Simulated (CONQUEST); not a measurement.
# GaN: single-point calculation at one volume of an equation of state

The run: single-point calculation at one volume of an equation of state of GaN (8 atoms in the cell). Method and program: Kohn-Sham DFT of a periodic cell, LDA, PseudoDojo NC LDA, no spin polarisation (CONQUEST 1.3).

The structure derives from an entry of the Crystallography Open Database. It belongs to a series of runs on one base structure; here: volume scaled by 0.96.

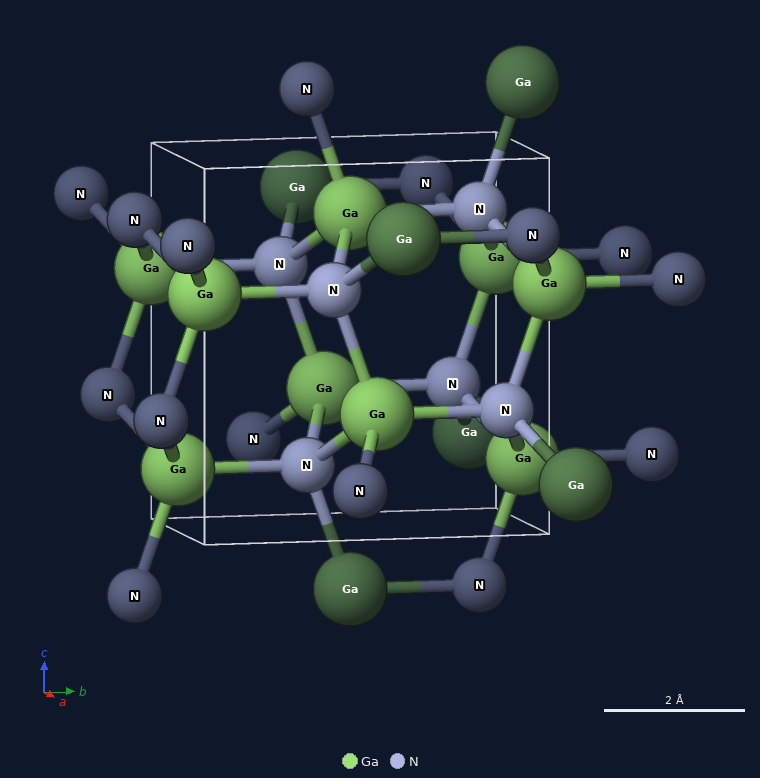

The structure as given in the input (ball-and-stick view of the cell of the calculation, seen slightly off an axis; neighbours outside the cell are drawn fainter). Near neighbours in the crystal (not all of them lie inside the picture): Ga has 4 N at 1.91 to 1.92 Å; N has 4 Ga at 1.91 to 1.92 Å.

### Results in brief

| quantity | value |
| --- | --- |
| outcome | converged |
| space group (tolerance 0.01 Å) | P6₃mc (186) |
| electrons treated | 72 |
| free energy | −9442.6117 eV |
| Fermi energy | −5.929 eV |
| gap on the k-point mesh | 2.40 eV |
| pressure | 7.93 GPa |
| largest force (length of the vector) | 0.155 eV/Å |
| hardware | 1 thread of AMD EPYC (Zen 5), 16 GiB of memory available, shared host |
| wall time | 1.8 min |
| peak memory | 1.8 GiB |

The cell is under a pressure of 7.9 GPa at this level, so it is not at its volume of zero pressure.

### Input
```
IO.Title GaN
IO.Coordinates coords.dat
IO.FractionalAtomicCoords T
IO.Iprint 2
IO.Iprint_init 1
General.NumberOfSpecies 2
General.PseudopotentialType hamann
AtomMove.TypeOfRun static
AtomMove.FullStress T
Grid.PointsAlongX 36
Grid.PointsAlongY 60
Grid.PointsAlongZ 60
DM.SolutionMethod diagon
Diag.MPMesh T
Diag.GammaCentred T
Diag.MPMeshX 6
Diag.MPMeshY 4
Diag.MPMeshZ 4
Diag.kT 0.00183747
minE.SCTolerance 1e-6
SC.MaxIters 100
IO.AtomChargeOutput T
%block ChemicalSpeciesLabel
1 69.720 Ga
2 14.010 N
%endblock
```

Command:
```bash
Conquest
```

### What the program printed
```
Simulation cell dimensions:     5.9281 a0 x     9.6304 a0 x    10.2678 a0

      Atomic coordinates (a0)
         Atom         X         Y         Z  Species
            1    0.0000    4.8152    3.4226        1
            2    2.9641    4.8152    8.5565        1
            3    0.0000    0.0000    6.8452        1
            4    2.9641    0.0000    1.7113        1
            5    0.0000    8.4266    3.4226        2
            6    2.9641    8.4266    8.5565        2
            7    0.0000    3.6114    6.8452        2
            8    2.9641    3.6114    1.7113        2

         Monkhorst-Pack mesh:   6 x   4 x   4 gamma-centred
        This calculation includes non-local pseudopotentials,
         with a maximum core radius of      7.96143864

    Job title: GaN
    Job to be run: static calculation

    Ground state search:
      Support functions represented with PAO basis
      1:1 PAO to SF mapping
      Non-spin-polarised electrons
      Solving for the K matrix using diagonalisation
      Using Fermi-Dirac smearing

    Integration grid size:     36 x   60 x   60

    Integration grid spacing:  0.165 a0 x 0.161 a0 x 0.171 a0

    Number of species:  2
    --------------------------------------------------------
    |   #  mass (au)  Charge (e)  SF Rad (a0)  NSF  Label  |
    --------------------------------------------------------
    |   1     69.720      13.000        8.214   18  Ga     |
    |   2     14.010       5.000        5.818   13  N      |
    --------------------------------------------------------
          SCF tolerance:                 0.00000100
          SCF iterations:               100

    LibXC version:  6. 2. 2
    Using the LDA functional Slater exchange
    Using the LDA functional Perdew & Wang

           radial cut-off to be used is taken to be max PAO cut-off radius for this species:    7.961439

           greatest ang. mom. for making density from PAOs:  2

           radial cut-off to be used is taken to be max PAO cut-off radius for this species:    5.483972

           greatest ang. mom. for making density from PAOs:  2
    Minimum blocs/proc is     2025. Maximum blocs/proc is     2025
    set_atom_dens: In set_atomic_density, electrons :      72.000000000000
 matrix_size & matrix_size_padH =          124         124

    Screened ion int: energy:    -274.508425930091 Ha

    new_SC_potl: Starting.  Tolerance:  0.10000E-05

    PulayMixSC: Starting Pulay mixing, A_up =  0.500 A_dn =  0.500
    PulayMixSC: Spin non-polarised calculation.
          Harris-Foulkes Energy            :      -347.293147871262704 Ha
          (TS=0 as O(N) or entropic contribution is negligible)
          DFT Total Energy                 :      -346.518229307991533 Ha
          Total number of electrons        :        72.000000000003240
    PulayMixSC: Pulay iteration     1 residual:              0.55296E-02
          Harris-Foulkes Energy            :      -347.059694778365042 Ha
          (TS=0 as O(N) or entropic contribution is negligible)
          DFT Total Energy                 :      -346.922858769012350 Ha
          Total number of electrons        :        72.000027372140877
    PulayMixSC: Pulay iteration     2 residual:              0.29949E-02
          Harris-Foulkes Energy            :      -347.011029253805418 Ha
          (TS=0 as O(N) or entropic contribution is negligible)
          DFT Total Energy                 :      -347.009198354824150 Ha
          Total number of electrons        :        72.000035015065805
    PulayMixSC: Pulay iteration     3 residual:              0.69578E-03
          Harris-Foulkes Energy            :      -347.009599805096627 Ha
          (TS=0 as O(N) or entropic contribution is negligible)
          DFT Total Energy                 :      -347.009569896378139 Ha
          Total number of electrons        :        72.000052159311252
    PulayMixSC: Pulay iteration     4 residual:              0.47322E-04
          Harris-Foulkes Energy            :      -347.009581268420106 Ha
          (TS=0 as O(N) or entropic contribution is negligible)
          DFT Total Energy                 :      -347.009580806347515 Ha
          Total number of electrons        :        72.000052194005164
    PulayMixSC: Pulay iteration     5 residual:              0.12034E-04
          Harris-Foulkes Energy            :      -347.009580892781628 Ha
          (TS=0 as O(N) or entropic contribution is negligible)
          DFT Total Energy                 :      -347.009580877584938 Ha
          Total number of electrons        :        72.000052680607880
    PulayMixSC: Pulay iteration     6 residual:              0.18056E-05
          Harris-Foulkes Energy            :      -347.009580878520524 Ha
          (TS=0 as O(N) or entropic contribution is negligible)
          DFT Total Energy                 :      -347.009580878499378 Ha
          Total number of electrons        :        72.000052706899666
    PulayMixSC: Pulay iteration     7 residual:              0.64931E-07
    PulayMixSC: Reached SCF tolerance of  0.64931E-07 after      7 iterations
      | Number of electrons      =        72.000053
      |* band energy as 2Tr[K.H] =       -46.004843068875132 Ha
      |  screened ion-ion energy =      -274.508425930090937 Ha
      |  Ha correction           =         0.608111528206244 Ha
      |  XC correction           =       -27.104421055481232 Ha
      |* Harris-Foulkes energy   =      -347.009580878520524 Ha
      |* DFT total energy        =      -347.009580878499378 Ha
      |  estimated accuracy      =        -0.000000000021146 Ha

    force: Forces on atoms (Ha/a0)
    force:  Atom   X              Y              Z
    force:     1   0.0000000000  -0.0030118213   0.0000157646
    force:     2  -0.0000000000  -0.0030118213   0.0000157646
    force:     3   0.0000000000  -0.0030118213  -0.0000157646
    force:     4  -0.0000000000  -0.0030118213  -0.0000157646
    force:     5  -0.0000000000   0.0028236026  -0.0000704457
    force:     6  -0.0000000000   0.0028236026  -0.0000704457
    force:     7   0.0000000000   0.0028236026   0.0000704457
    force:     8   0.0000000000   0.0028236026   0.0000704457

    force: Maximum force :        0.00301182(Ha/a0) on atom         4 in y direction
    force: Force Residual:        0.00291968 Ha/a0
    force: Total stress:         -7.32258667     0.00000000     0.00000000 GPa
                             0.00000000    -9.50262572    -0.00000000
                             0.00000000    -0.00000000    -6.97566980
    force: Average pressure:      7.93362740 GPa

    force: Finished force
    get_E_and_F: Change in energy during last step of electronic optimisation:  0.14261E-07

    BIBLIOGRAPHY: Please consider citing the following references in the conquest.bib file

    CONQUEST:         Bowler2002pt, Miyazaki2004, Nakata2020
    Basis:            Bowler2019
    DM:               Bowler:2006xr
    Pseudopotentials: Hamann2013, Bowler2019
    XC references from LibXC:
      P. A. M. Dirac.,  Math. Proc. Cambridge Philos. Soc. 26, 376 (1930)
```

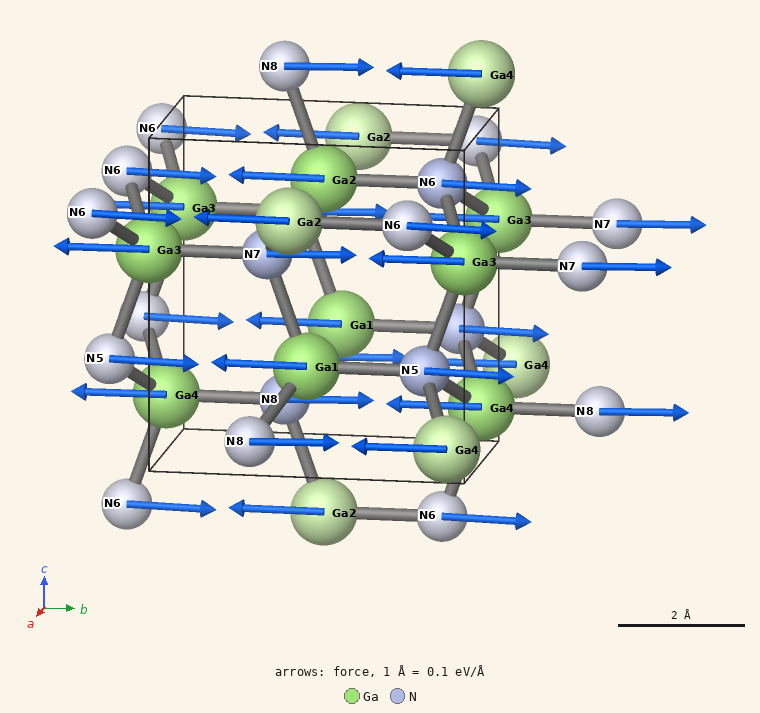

Forces on the atoms as blue arrows (ball-and-stick view of the cell of the calculation, seen slightly off an axis; neighbours outside the cell are drawn fainter; atoms are numbered from 1 in the order of the input). The largest act on all 4 Ga atoms (0.15 eV/Å); all 4 N atoms (0.15 eV/Å). The geometry is not a stationary point of this energy.

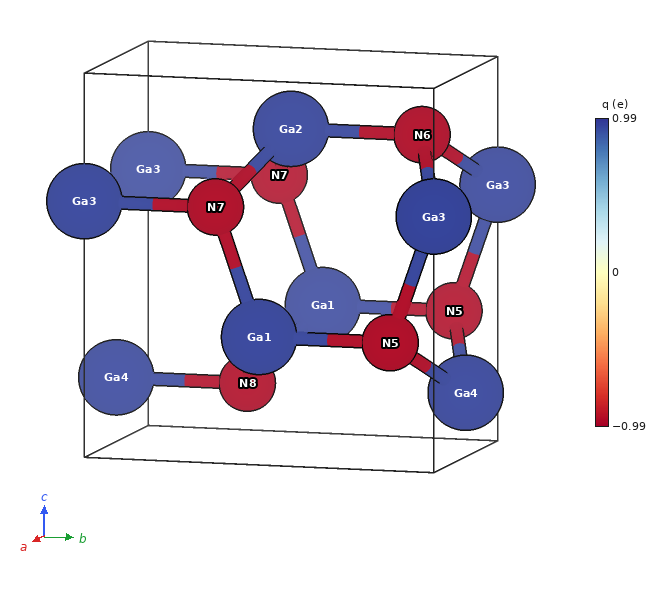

Mulliken charges, as the colour of each atom (ball-and-stick view of the cell of the calculation, seen slightly off an axis; atoms are numbered from 1 in the order of the input). By element: Ga +0.94 and N −0.94 e.
